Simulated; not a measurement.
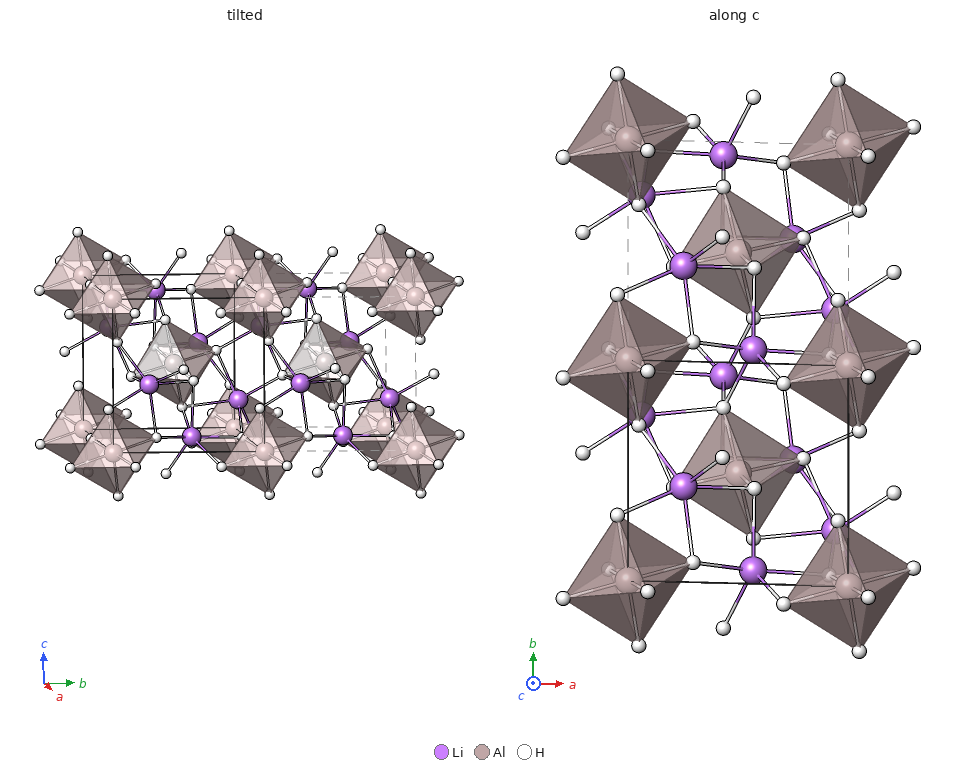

Polyhedral drawing of the structure, looking slightly off an axis and along the c axis. A 1×2×1 array of cells is drawn; the simulation cell has the solid edges. Some neighbours outside the box are added.

Full input:
```yaml
crystal:
  lattice:
    - [3.9918792939, 2.3047125849, 3.1374307192]
    - [-3.9918792939, 2.3047125849, 3.1374307192]
    - [0.0, -4.6094251698, 3.1374307191]
  atoms:
    - { symbol: Li, position: [0.7490369166, 0.566877491, 0.0606864336] }
    - { symbol: Li, position: [0.0606864336, 0.7490369166, 0.566877491] }
    - { symbol: Li, position: [0.2509630834, 0.433122509, 0.9393135664] }
    - { symbol: Li, position: [0.9393135664, 0.2509630834, 0.433122509] }
    - { symbol: Li, position: [0.566877491, 0.0606864336, 0.7490369166] }
    - { symbol: Li, position: [0.433122509, 0.9393135664, 0.2509630834] }
    - { symbol: Al, position: [0.5, 0.5, 0.5] }
    - { symbol: Al, position: [0.0, 0.0, 0.0] }
    - { symbol: H, position: [0.0890405504, 0.95156265, 0.2944300648] }
    - { symbol: H, position: [0.9109594496, 0.04843735, 0.7055699352] }
    - { symbol: H, position: [0.2053560399, 0.4274219208, 0.5683369097] }
    - { symbol: H, position: [0.5683369097, 0.2053560399, 0.4274219208] }
    - { symbol: H, position: [0.4274219208, 0.5683369097, 0.2053560399] }
    - { symbol: H, position: [0.7946439601, 0.5725780792, 0.4316630903] }
    - { symbol: H, position: [0.4316630903, 0.7946439601, 0.5725780792] }
    - { symbol: H, position: [0.5725780792, 0.4316630903, 0.7946439601] }
    - { symbol: H, position: [0.7055699352, 0.9109594496, 0.04843735] }
    - { symbol: H, position: [0.95156265, 0.2944300648, 0.0890405504] }
    - { symbol: H, position: [0.2944300648, 0.0890405504, 0.95156265] }
    - { symbol: H, position: [0.04843735, 0.7055699352, 0.9109594496] }
kpoints:
  mp_grid: { grid: [6, 6, 6] }
  band_path:
    path:
      - [[0.0, 0.0, 0.0], [0.5, -2.016324390929e-17, 4.646878993176e-17], [0.5, -0.5, 0.5], [0.4755279644939, -0.5244720355061, 0.4755279644939]]
      - [[0.4755279644939, 0.4755279644939, 0.4755279644939], [0.0, 0.0, 0.0], [0.5, -0.5, 4.673834875143e-20]]
    npoints: 10
hamiltonian:
  xc: pbe
scf:
  occupations: { method: fermi_dirac, width: 0.02 }
  n_extra_bands: 9
output:
  forces: true
  stress: true
  eigenvalues: true
```

Level of theory: DFT, PBE, plane waves, PAW. Settings were a basis cut at 420 eV, k-point mesh 6×6×6, Fermi-Dirac smearing of 0.02 eV, no spin polarisation.

What is the electronic character?

Answer. An insulator at this level, with a gap of 3.66 eV, indirect; the smallest direct gap is 3.93 eV.

What is the computed pressure?

Answer. The computed pressure is 0.8 GPa (compressed: it would expand).

It goes back to a structure listed in the Materials Project. Earlier steps of the study, as a rule a relaxation of our own, may have changed the cell and positions, so they can lie some per cent off the listed ones. The program was used for an electronic-structure calculation on it.

Run time: the PBE band structure behind this (20 atoms in its input) took 14 s on one NVIDIA H100 GPU, with 2 threads of AMD EPYC 7R13 (Zen 3). The host was shared, and the program was a development build.
